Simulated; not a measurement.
The calculation's input:

```
crystal:
  lattice:
    - [2.8818205812, -4.9568039892, 0.0]
    - [2.8818205812, 4.9568039892, 0.0]
    - [0.0, 0.0, 13.9867121187]
  atoms:
    - { symbol: Ba, position: [0.3488685768, 0.6802955171, 0.40343623] }
    - { symbol: Ba, position: [0.6802955171, 0.3488685768, 0.59656377] }
    - { symbol: Ba, position: [0.6511314232, 0.3197044829, 0.90343623] }
    - { symbol: Ba, position: [0.0008718827, 0.9991281173, 0.25] }
    - { symbol: Ba, position: [0.9991281173, 0.0008718827, 0.75] }
    - { symbol: Ba, position: [0.3197044829, 0.6511314232, 0.09656377] }
    - { symbol: Ti, position: [0.3551029364, 0.6922543019, 0.6539140668] }
    - { symbol: Ti, position: [0.6922543019, 0.3551029364, 0.3460859332] }
    - { symbol: Ti, position: [0.9728817009, 0.9728817009, 0.0] }
    - { symbol: Ti, position: [0.3077456981, 0.6448970636, 0.8460859332] }
    - { symbol: Ti, position: [0.0271182991, 0.0271182991, 0.5] }
    - { symbol: Ti, position: [0.6448970636, 0.3077456981, 0.1539140668] }
    - { symbol: O, position: [0.1640567499, 0.8351785701, 0.9196136769] }
    - { symbol: O, position: [0.8348669968, 0.6705259956, 0.0805833213] }
    - { symbol: O, position: [0.5198657618, 0.0312922327, 0.2467973474] }
    - { symbol: O, position: [0.8354430109, 0.6667569388, 0.4191008521] }
    - { symbol: O, position: [0.8351785701, 0.1640567499, 0.0803863231] }
    - { symbol: O, position: [0.1651330032, 0.3294740044, 0.5805833213] }
    - { symbol: O, position: [0.6667569388, 0.8354430109, 0.5808991479] }
    - { symbol: O, position: [0.9687077673, 0.4801342382, 0.2532026526] }
    - { symbol: O, position: [0.4791567343, 0.5208432657, 0.75] }
    - { symbol: O, position: [0.1648214299, 0.8359432501, 0.5803863231] }
    - { symbol: O, position: [0.3332430612, 0.1645569891, 0.0808991479] }
    - { symbol: O, position: [0.5208432657, 0.4791567343, 0.25] }
    - { symbol: O, position: [0.6705259956, 0.8348669968, 0.9194166787] }
    - { symbol: O, position: [0.8359432501, 0.1648214299, 0.4196136769] }
    - { symbol: O, position: [0.3294740044, 0.1651330032, 0.4194166787] }
    - { symbol: O, position: [0.4801342382, 0.9687077673, 0.7467973474] }
    - { symbol: O, position: [0.0312922327, 0.5198657618, 0.7532026526] }
    - { symbol: O, position: [0.1645569891, 0.3332430612, 0.9191008521] }
kpoints:
  mp_grid: { grid: [6, 6, 2] }
  band_path:
    path:
      - [0.0, 0.0, 0.0]
      - [-0.5, 0.5, 0.0]
      - [-0.3345026629, 0.6654973371, 0.0]
      - [0.3345026629, 0.3345026629, 0.0]
      - [0.0, 0.0, 0.5]
      - [0.3345026629, 0.3345026629, 0.5]
      - [-0.3345026629, 0.6654973371, 0.5]
      - [-0.5, 0.5, 0.5]
      - [0.0, 0.5, 0.0]
    npoints: 1
hamiltonian:
  xc: r2scan
scf:
  occupations: { method: fixed }
  n_extra_bands: 11
output:
  forces: true
  stress: true
  eigenvalues: true
  write_density: true
  write_potential: true
  elf: true
  volumetric_format: npy
```

Below, planes, directions and counts refer to the conventional cell (a = 5.76 Å, b = 9.91 Å, c = 13.99 Å, α = 90.00°, β = 90.00°, γ = 90.00°).

Space group C222₁; a cell that goes back to a database of computed crystals (as listed there, or changed since), not necessarily the ambient phase; started from the database structure prototype, which need not be the ambient phase; computed without spin polarisation.

These are results of an electronic-structure code, DFT, r2SCAN, plane waves, PAW, not measurements.

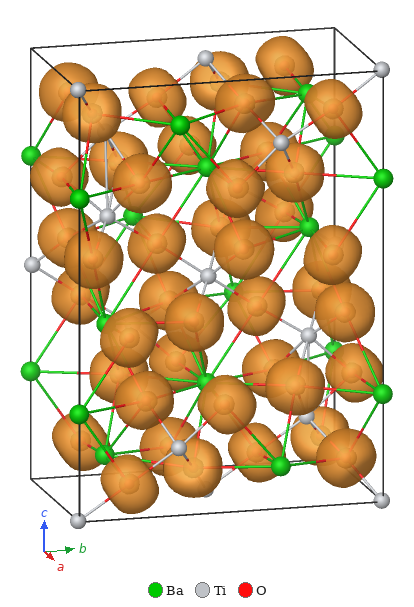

BaTiO3. Isosurface of the electron localisation function at 0.65 (orange), seen slightly off an axis. Core shells and regions of very low density are left out. Sticks mark near contacts.

In a PAW calculation such maps are meaningful between the atoms, not at the nuclei.

### Where are the electrons localised?

At this value the surface marks out 36 regions wrapped around O (the valence shell of each), counted in one cell of 60 atoms. Regions shared between cells count once. Along the contacts the grid gives the following. Ti–O (1.86 Å): the ELF peaks at about 0.80 in the valence shell of O, 0.6 Å from its nucleus, and is about 0.25 at the midpoint (no localised pair shows between them). Ti–Ti (2.70 Å): the ELF is about 0.10 at the midpoint (no shared electron pair shows on this line).

### Does the calculation give a band gap?

It is gapped, with a Kohn–Sham gap of 2.5 eV at the computed k-points (the band edges may lie off the mesh, which would make the gap smaller).

Timing: the r2SCAN single point behind this (30 atoms in its input) took 9.1 s on one NVIDIA H100 GPU, with 4 threads of AMD EPYC 7R13 (Zen 3). The host was shared, and the program was a development build.
